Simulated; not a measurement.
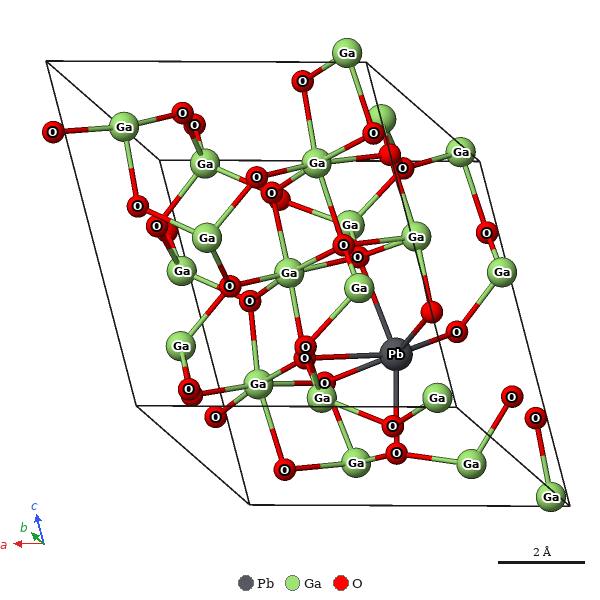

The crystal in a ball-and-stick representation, seen from a general direction. The supercell is outlined; an atom on or near a face, edge or corner is repeated at each equivalent position. The host is Ga₂O₃, in a cell of 40 sites, and the cell carries a charge of -1.

Q: How does this supercell depart from the perfect host?

A: Lead on a gallium site (a substitutional impurity). It is bonded to six O at about 2.3 to 2.5 Å.

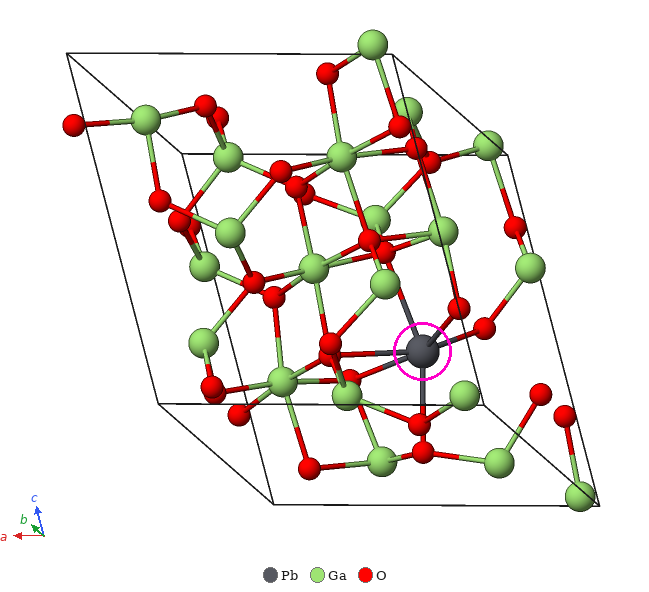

The same cell with a ring at the defect's site.

The atoms were relaxed in the host's cell with the program, DFT PBEsol, scalar-relativistic, plane waves, PAW.

The PBEsol relaxation behind this (40 atoms in its input) took 67 s of wall time on 8 threads of Arm Neoverse V2, with a peak memory of 2.1 GiB. The machine was shared, so the time is rough. The program was a development build.
